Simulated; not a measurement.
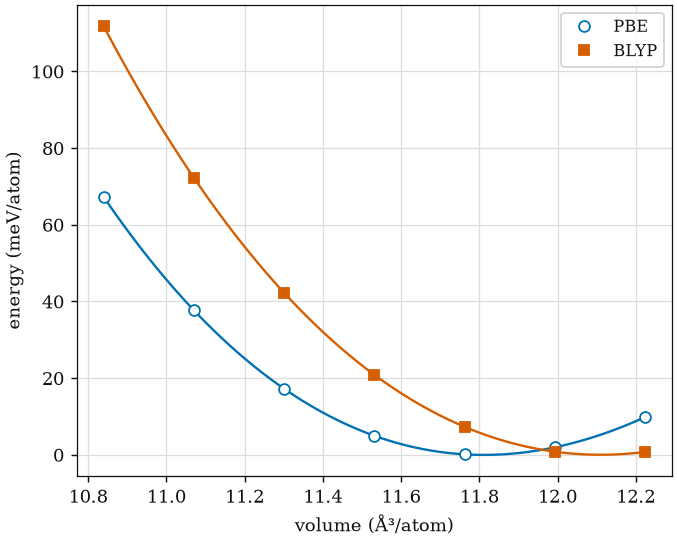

The figure shows the energy against volume, with one curve for each functional, for HfO₂ (space group P2_1/c).

How it was computed, with an electronic-structure code: plane-wave DFT, no spin polarisation; energies at scaled volumes of the given cell, shape and fractions fixed, counted from the fit's minimum, third-order Birch-Murnaghan fit. All runs: no spin polarisation.

```tsv
setting	value
k mesh	5×5×5
occupations	Fermi–Dirac
smearing width	0.05 eV
```

Settings that differ: PBE: density cutoff 4960 eV, wave cutoff 1240 eV, potentials NC; BLYP: density cutoff 1680 eV, wave cutoff 420 eV, potentials built-in PAW.

Give the values behind the plot as a table.

PBE:
```tsv
volume (Å³/atom)	energy (meV/atom)
10.84	67.20
11.07	37.67
11.30	17.23
11.53	4.98
11.76	0.14
11.99	1.99
12.22	9.87
```

BLYP:
```tsv
volume (Å³/atom)	energy (meV/atom)
10.84	112
11.07	72
11.30	42
11.53	21
11.76	7
11.99	1
12.22	1
```

Keep in mind: the functional was run on potentials made for another functional (BLYP); the atomic fractions, and in a volume scan the shape, are frozen while scaling, which makes layered, chain and framework solids too stiff.

Wall times with 12 atoms in the input: BLYP single point (7 runs), 13 to 21 s each; PBE single point (7 runs), 63 s to 1.8 min each; BLYP equation of state, 1.9 min; PBE equation of state, 9.2 min. They ran on 2 threads of Arm Neoverse V2. The times give a sense of scale, and aren't a controlled comparison. The hosts were shared, so the times are rough. The program was a development build.
